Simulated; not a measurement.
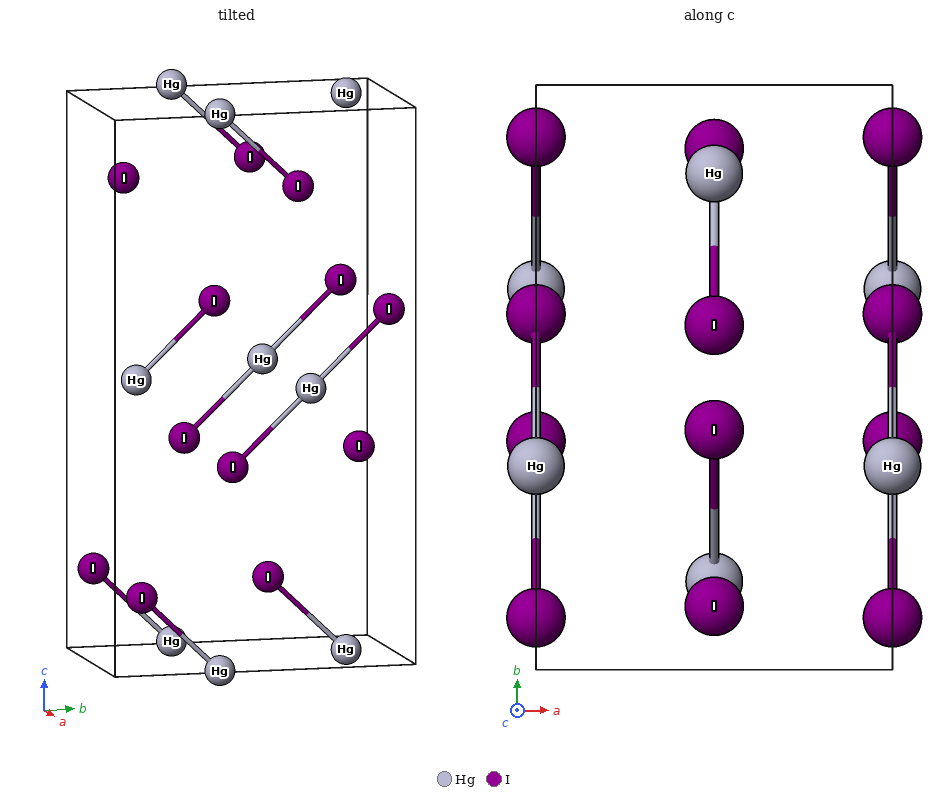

Crystal structure, ball-and-stick style, seen slightly off an axis and along the c axis. Thin lines show the conventional unit cell, with boundary atoms drawn in all their periodic places.

HgI2, space group Cmc2_1 (No. 36), a = 4.563 Å, b = 7.487 Å, c = 13.574 Å, α = 90.00°, β = 90.00°, γ = 90.00°. The structure was taken from a structure as deposited in the Crystallography Open Database. Earlier steps of the study may have refined or changed the cell and positions. It went into a calculation with the program.

This one geometry was computed with an electronic-structure code (DFT, plane waves, PAW) at three levels of theory: PBE+D3(BJ), PBEsol and r2SCAN.

Question: How does the band gap change with the level of theory?

Answer: PBEsol: a gap of 1.64 eV, indirect; PBE+D3(BJ): a gap of 1.70 eV, indirect; r2SCAN: a gap of 1.98 eV, indirect.

Question: Collect the results in a table.

Answer:
| level | cutoff (eV) | k-mesh of the run's cell | gap (eV) | pressure (GPa) |
| --- | --- | --- | --- | --- |
| PBE+D3(BJ) | 420 | 8×8×2 | 1.70 | 0.0 |
| PBEsol | 420 | 8×8×2 | 1.64 | -0.7 |
| r2SCAN | 500 | 8×8×2 | 1.98 | 0.6 |

Gaps are taken on the k-mesh or band path of each run.

Wall times with 6 atoms in the input: PBE+D3(BJ) single point, 6.9 min; PBEsol single point, 7.3 min; r2SCAN single point, 11 min. They ran on one thread of Arm Neoverse V1. This isn't a like-for-like benchmark. The hosts were shared, and the program was a development build.
